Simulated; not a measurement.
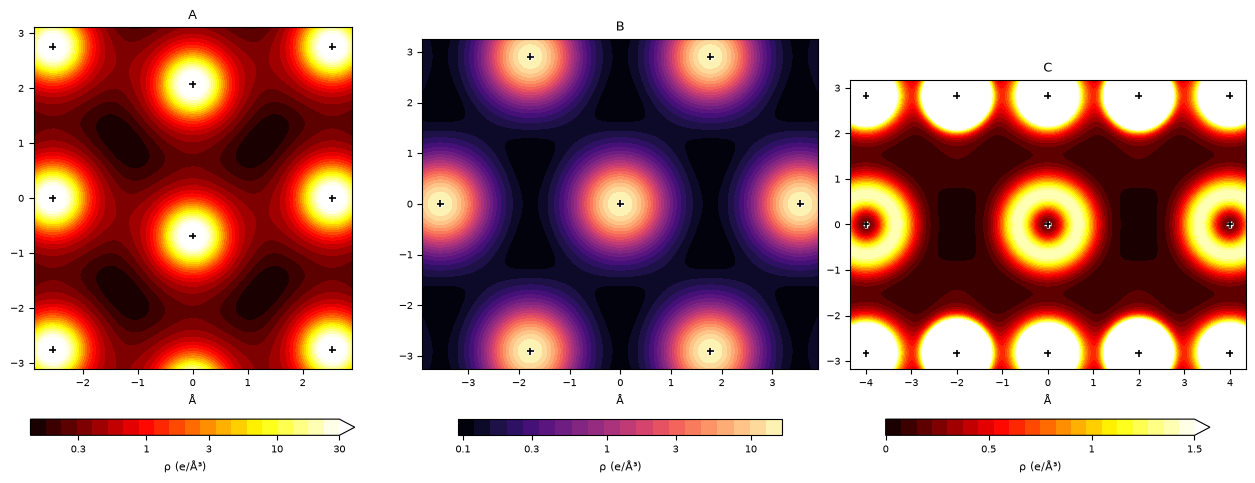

The valence pseudo-density of 3 systems, each on a plane through atoms (crosses mark nuclei in the plane).

Computed with Kohn-Sham DFT of a periodic cell, r2SCAN, built-in PAW.

System 1: BaTiO₃, the (101) plane of the conventional cell. Space group Pm-3m.

System 2: Ge, the (010) plane of the conventional cell. Space group I4₁/amd; a cell that goes back to a database of computed crystals (as listed there, or changed since), not necessarily the ambient phase; computed pressure about 4 GPa in this cell.

```
Ge
1.0
     5.07939    0.00000    0.00000
     0.00000    5.07939    0.00000
     0.00000    0.00000    2.75705
Ge
4
Direct
  0.00000 0.00000 0.50000
  0.50000 0.50000 0.00000
  0.50000 0.00000 0.25000
  0.00000 0.50000 0.75000
```

System 3: Sn, the (101) plane of the conventional cell. Space group Immm; a cell that goes back to a database of computed crystals (as listed there, or changed since), not necessarily the ambient phase; computed pressure about −2 GPa in this cell.

```cif
data_structure
_symmetry_space_group_name_H-M 'P 1'
_symmetry_Int_Tables_number 1
_cell_length_a 3.4531
_cell_length_b 3.5511
_cell_length_c 4.6767
_cell_angle_alpha 90.000
_cell_angle_beta 90.000
_cell_angle_gamma 90.000
_cell_volume 57.35
loop_
_atom_site_label
_atom_site_type_symbol
_atom_site_fract_x
_atom_site_fract_y
_atom_site_fract_z
_atom_site_occupancy
Sn1 Sn 0.00000 0.00000 0.00000 1
Sn2 Sn 0.50000 0.50000 0.50000 1
```

Match each panel to its system.

Answer. Panel A is system 2, Ge: the plane holds Ge. Ge–Ge (2.63 Å): ρ at the midpoint is about 0.36 e/Å³. Panel B is system 3, Sn: the plane holds Sn. Sn–Sn (3.41 Å): ρ at the midpoint is about 0.14 e/Å³. Panel C is system 1, BaTiO₃: the plane holds Ba, Ti and O. Ti–O (2.00 Å): ρ is about 0.63 e/Å³ halfway.

Wall times: r2SCAN single point (2 runs), 6.7 to 7.1 s each; r2SCAN cell relaxation (5 atoms), 13 s. They ran on 2 threads of Arm Neoverse V1. Launch command: `dft run input.yaml --threads 2 --pin off --max-ram 5632MiB --backend cpu --events-out ev --progress --plain --runs-dir out`. This isn't a like-for-like benchmark. The hosts were shared, and the program was a development build.
